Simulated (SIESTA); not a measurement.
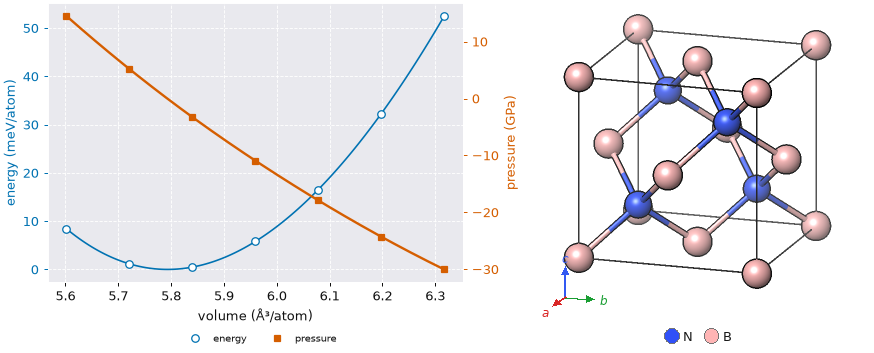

How it was computed, with SIESTA 5.4.2: DFT in numerical atomic orbitals with pseudopotentials, no spin polarisation; energies at scaled volumes of the given cell, shape and fractions fixed, counted from the fit's minimum, third-order Birch-Murnaghan fit. Level: LDA.

| setting | value |
| --- | --- |
| k mesh | 13×13×13 |
| occupations | Fermi–Dirac |
| smearing width | 0.05 eV |
| potentials | PseudoDojo 0.4 standard, converted to PSML, two zetas on semicore shells |
| program settings | basis DZP, mesh cutoff 800 Ry |

Structure:
```cif
data_structure
_symmetry_space_group_name_H-M 'P 1'
_symmetry_Int_Tables_number 1
_cell_length_a 2.5640
_cell_length_b 2.5640
_cell_length_c 2.5640
_cell_angle_alpha 60.000
_cell_angle_beta 60.000
_cell_angle_gamma 60.000
_cell_volume 11.92
loop_
_atom_site_label
_atom_site_type_symbol
_atom_site_fract_x
_atom_site_fract_y
_atom_site_fract_z
_atom_site_occupancy
N1 N 0.25000 0.25000 0.25000 1
B1 B 0.00000 0.00000 0.00000 1
```

Figure. Energy and pressure against volume for BN, space group F-43m (No. 216). The conventional cell is drawn beside the plot.

A third-order Birch–Murnaghan fit gives V0 = 5.79 Å³/atom, B0 = 406 GPa and B′ = 3.6. The energy is 8.41 meV/atom at volume 5.6017 Å³/atom and 52.53 meV/atom at 6.3168 Å³/atom; the lowest computed point is at volume 5.8401 Å³/atom (0.48 meV/atom). The pressure falls from 14.52 GPa at volume 5.6017 Å³/atom to −30.02 GPa at 6.3168 Å³/atom, and changes sign near 5.79 Å³/atom.

Limits of the calculation: mulliken charges mean little with such far-reaching orbitals.

A run of the LDA equation of state behind this (2 atoms in its input) took 13 min of wall time on one thread of Intel Xeon Platinum 8488C (Sapphire Rapids). The host was shared with other jobs.
